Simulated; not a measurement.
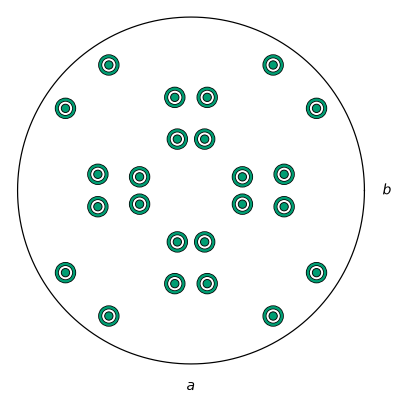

Stereographic projection: filled dots lie in the upper hemisphere, open rings in the lower. The c axis points at the viewer. The poles are all faces of one general form. Computed from the symmetry operations of a computed or model structure of composition BaTiO3.

Which point group is this?

m-3m (Oh), order 48, cubic system: three fourfold axes, four threefold axes, six twofold axes, nine mirror planes, an inversion centre.

Which physical properties does it allow?

It is centrosymmetric, so neither piezoelectric nor pyroelectric; it is not chiral.

Timing: the PBEsol relaxation behind this (5 atoms in its input) took 4.9 s on 2 threads of AMD EPYC 7R13 (Zen 3), with a peak memory of 0.53 GiB. The host was shared with other jobs. The program was a development build.
